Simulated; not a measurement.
System: CH4 on a slab of content InP.

Starting cell:
```
CELL_PARAMETERS angstrom
8.33480 0.00000 0.00000
0.00000 5.89360 0.00000
0.00000 0.00000 23.25110
ATOMIC_POSITIONS crystal
In 0.25000 0.50000 0.36557
In 0.75000 0.50000 0.36557
P 0.50000 0.25000 0.36557
P 0.00000 0.25000 0.36557
In 0.50000 0.00000 0.45519
In 0.00000 0.00000 0.45519
P 0.75000 0.75000 0.45519
P 0.25000 0.75000 0.45519
In 0.75000 0.50347 0.54935
In 0.25000 0.50347 0.54935
P 0.00000 0.25485 0.54552
P 0.50000 0.25485 0.54552
In 0.00000 0.93836 0.61814
In 0.50000 0.93836 0.61814
P 0.25000 0.72185 0.64519
P 0.75000 0.72185 0.64519
```

Calculation: adsorption at several starting sites on a slab cut from the named crystal, one adsorbate a surface cell, the lower planes held, the adsorption energy counts from the clean slab and the free, spin-polarised adsorbate, negative where bound, plane waves with PAW datasets, Γ-centred k mesh. Level: PBE with D3(BJ), no spin polarisation.

- crystal formula: InP
- crystal space group number: 216
- Miller index h: 1
- Miller index k: 1
- Miller index l: 0
- top plane: InP
- bottom plane: InP
- planes: 4
- surface cell: (2, 1)
- slab thickness as cut: 6.25 Å
- vacuum: 17 Å
- surface area: 49.12 Å²
- wave cutoff: 420 eV
- k mesh: 4×5×1
- occupations: Gaussian
- smearing width: 0.05 eV
- boundary: dipole corrected
- adsorbate: CH4

Sites are named by a rule of distances and placed in fractions of the cell vectors a and b; the slab's top layers relax too; key: 1 = top site at (0.25, 0.72); 2 = hollow site at (0.00, 0.46).

Predict the adsorption energy of each starting site.

The adsorbate slid sideways from no. 2 (by 0.7 Å). Among these starts the lowest is no. 2, at −0.209 eV; no. 1 is 0.134 eV higher.

```tsv
starting site	adsorption energy (eV)
no. 1	-0.075
no. 2	-0.209
```

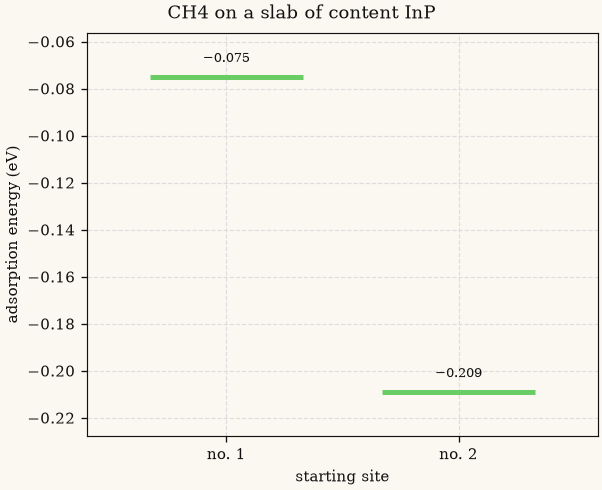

Note: odd k mesh can miss points on the zone edge; xc potential rough in thin density.

Run times: 3 timed runs behind this (PBE+D3(BJ) relaxation; inputs of 16 to 21 atoms) took 2.3 to 22 min of wall time each, on 4 threads of Arm Neoverse V1 or Intel Xeon Platinum 8488C (Sapphire Rapids). Launch command: `dft run input.yaml --threads 4 --pin off --max-ram 10240MiB --backend cpu --events-out ev --progress --plain --runs-dir out`. The hosts were shared with other jobs. The program was a development build.
